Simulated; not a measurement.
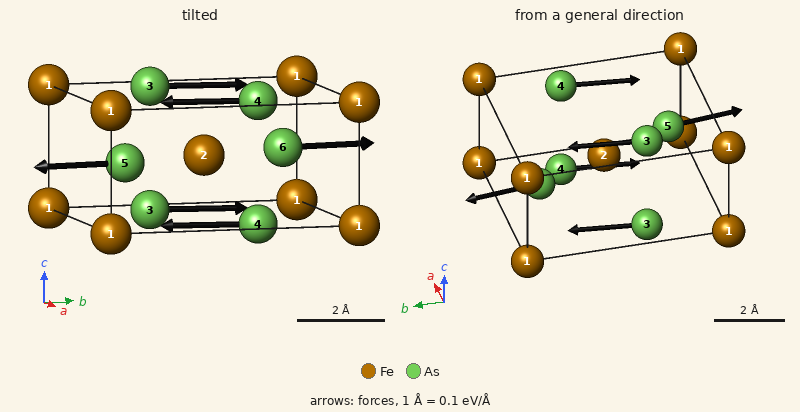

Spheres-only drawing of the structure, looking slightly off an axis and from a general direction. One simulation cell is framed, with atoms on its boundary repeated. The arrows are the computed forces on the atoms.

System: FeAs2. Setup: DFT, HSE06, plane waves, PAW; a kinetic-energy cutoff of 420 eV, a 4×4×6 mesh of k-points, no spin polarisation (a spin-restricted run, not always the ground state).

Do the forces show a relaxed structure?

No. The atoms still feel forces of up to about 0.19 eV/Å, above a usual threshold of 0.01 to 0.03 eV/Å.

Which atom has the biggest force on it?

All As atoms, about 0.19 eV/Å.

It derives from a structure listed in the Materials Project. Earlier steps of the study may have refined or changed the cell and positions. An electronic-structure calculation with the program was run on it.

The HSE06 single point behind this (6 atoms in its input) needed 3.7 min of wall time on 4 threads of Arm Neoverse V1, with a peak memory of 3.2 GiB. The host was shared with other jobs. The program was a development build.
